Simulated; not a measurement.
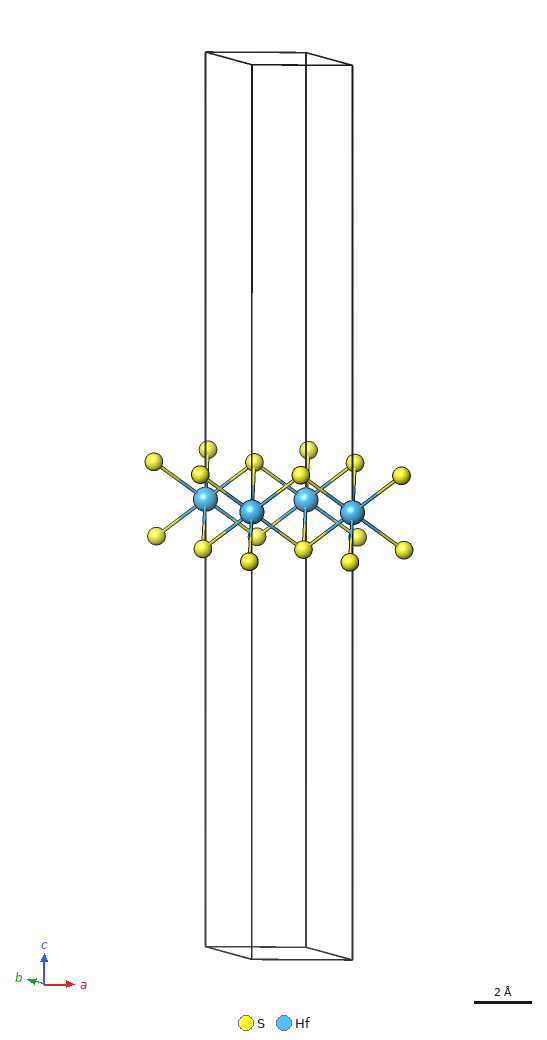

A ball-and-stick rendering, viewed from the side at a slight tilt. The parallelepiped is the simulation cell. Some atoms of the next cells are drawn as well.

HfS$_{2}$, a = 3.55 Å, b = 3.60 Å, c = 31.83 Å, α = 90.00°, β = 90.00°, γ = 119.50°.

Run with DFT PBE+D3(BJ), scalar-relativistic, plane waves, PAW and these settings: plane waves up to 420 eV, k-point mesh 12×12×1, Gaussian smearing of 0.02 eV, no spin polarisation.

What does the calculation say: metal or gapped?

A semiconductor at this level, with a gap of 1.00 eV, indirect; the smallest direct gap is 1.88 eV.

The model was built from a structure based on an entry of the Materials Project, from which a slab or single sheet was cut. The cell was then strained or its atoms displaced on purpose. The atoms were relaxed in a fixed cell with DFT PBE+D3(BJ), scalar-relativistic, plane waves, PAW.

Run time: a run of the PBE+D3(BJ) relaxation behind this (3 atoms in its input) took 4.3 min (wall time) on one thread of Intel Xeon at 2.5 GHz (Skylake/Cascade Lake), with a peak memory of 0.68 GiB. The host was shared with other jobs. The program was a development build.
